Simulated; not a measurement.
Cell and atoms:

```cif
data_structure
_symmetry_space_group_name_H-M 'P 1'
_symmetry_Int_Tables_number 1
_cell_length_a 3.5936
_cell_length_b 3.8110
_cell_length_c 12.9735
_cell_angle_alpha 90.000
_cell_angle_beta 90.000
_cell_angle_gamma 90.000
_cell_volume 177.68
loop_
_atom_site_label
_atom_site_type_symbol
_atom_site_fract_x
_atom_site_fract_y
_atom_site_fract_z
_atom_site_occupancy
H1 H 0.50000 0.00000 0.00000 1
La1 La 0.50000 0.50000 0.86345 1
La2 La 0.00000 0.00000 0.63655 1
Li1 Li 0.00000 0.00000 0.00000 1
O1 O 0.00000 0.50000 0.00000 1
O2 O 0.00000 0.00000 0.82277 1
O3 O 0.50000 0.50000 0.67723 1
H2 H 0.00000 0.50000 0.50000 1
La3 La 0.00000 0.00000 0.36345 1
La4 La 0.50000 0.50000 0.13655 1
Li2 Li 0.50000 0.50000 0.50000 1
O4 O 0.50000 0.00000 0.50000 1
O5 O 0.50000 0.50000 0.32277 1
O6 O 0.00000 0.00000 0.17723 1
```

Q: Say what kind of structure these coordinates give.

A: The compound is LiLa$_{2}$HO$_{3}$. Space group Immm (No. 71), lattice body-centred orthorhombic. It has 14 atoms to the cell (2 Li, 4 La, 2 H, 6 O). H is coordinated by four La and two Li in a distorted octahedral arrangement (2.60 Å to La, 1.80 Å to Li). About every La there are seven O and two H (2.42 to 2.67 Å to O, 2.60 Å to H). The coordination shell of Li holds four O and two H in a distorted octahedral arrangement (1.91 to 2.30 Å to O, 1.80 Å to H). O takes two kinds of site: 2d with four La and two Li in a distorted octahedral arrangement (2.52 Å to La, 1.91 Å to Li); 4i with five La and one Li in a distorted octahedral arrangement (2.42 to 2.67 Å to La, 2.30 Å to Li). The bonds build a three-dimensional framework.

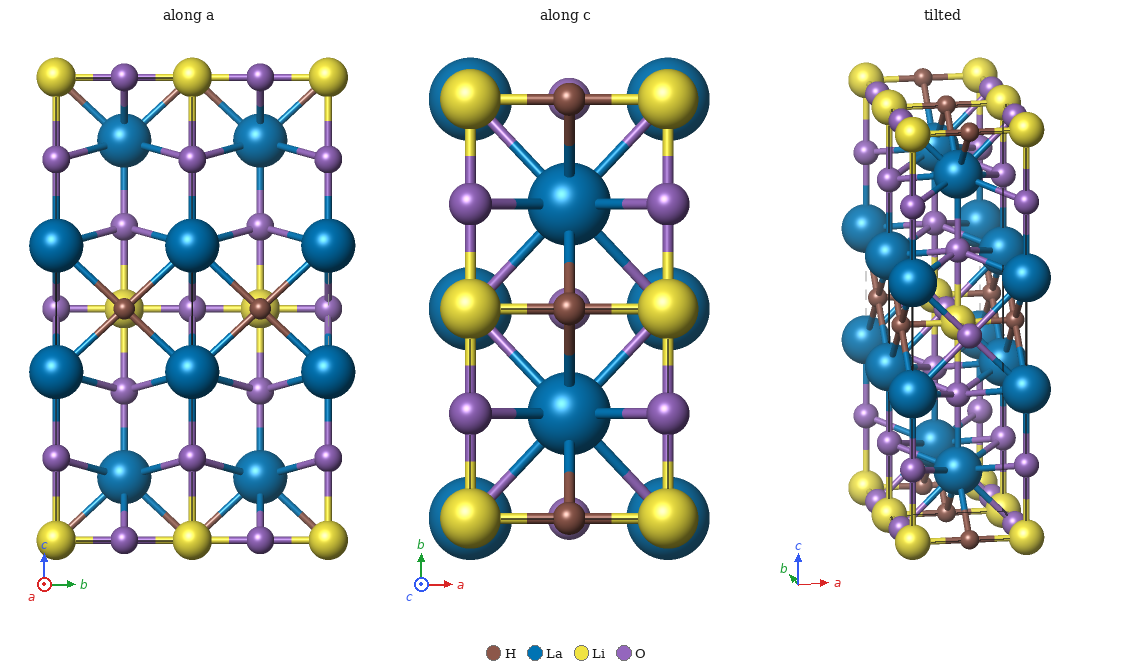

The image is a ball-and-stick drawing of a crystal, viewed along the a axis, along the c axis and slightly off an axis. One conventional unit cell is drawn solid; the view covers 1×2×1 cells. Colours: lithium yellow, lanthanum blue, hydrogen brown, oxygen purple.

Starting structure: a structure listed in the Materials Project. Earlier steps of the study may have refined or changed the cell and positions. It was run through an electronic-structure code as a DFT input.

At this level of theory the cell isn't at rest (stretched, at -6 GPa), so its distances can differ from those at equilibrium, the more so the softer the solid.

The PBEsol single point behind this (7 atoms in its input) took 14 s of wall time on 8 threads of Intel Xeon at 2.5 GHz (Skylake/Cascade Lake), with a peak memory of 0.64 GiB. The command was `dft run input.yaml --threads 8 --pin off --max-ram 14336MiB --backend cpu --events-out ev --progress --plain --runs-dir out`. The host was shared, and the program was a development build.
